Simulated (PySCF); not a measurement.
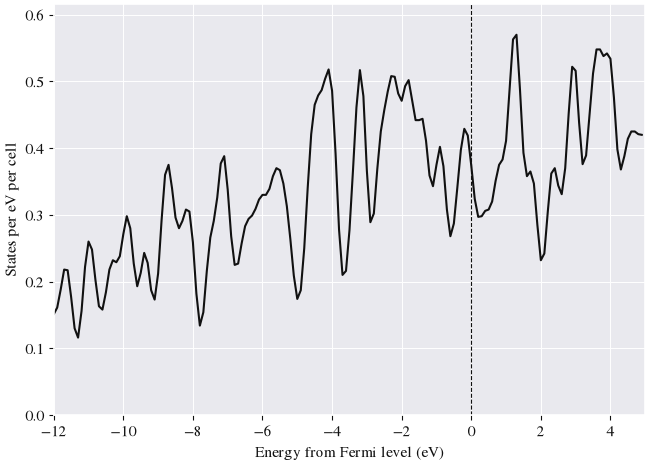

Density of states. Energies are counted from the Fermi level.

System: Si, space group P6/mmm, 1 atom in the cell.

```xyz
1
Lattice="2.6205 0.0000 0.0000 -1.3103 2.2695 0.0000 0.0000 0.0000 2.4664" Properties=species:S:1:pos:R:3 pbc="T T T"
Si    0.0000    0.0000    0.0000
```

Method: PBEsol, DZVP-MOLOPT-SR/GTH-PBE (potentials made for PBE), no spin polarisation, no spin-orbit coupling, 12×12×11 k mesh in the self-consistent step, Fermi-Dirac smearing of 0.05 eV (PySCF).

Question: What is the density of states at the Fermi level?

Answer: It is a metal. The density of states at the Fermi level is about 0.37 per eV and cell (mean within 0.25 eV).

The density of states was taken with a broadening of 0.15 eV. The potentials were made for another functional. The basis of atomic orbitals isn't converged, which shifts gaps and empty levels. This isn't the form of Si at room conditions, which is diamond.

A run of the PySCF calculation behind this took 2.4 min (wall time) on 2 threads of AMD EPYC (Zen 3). The host was shared, so the time is rough.
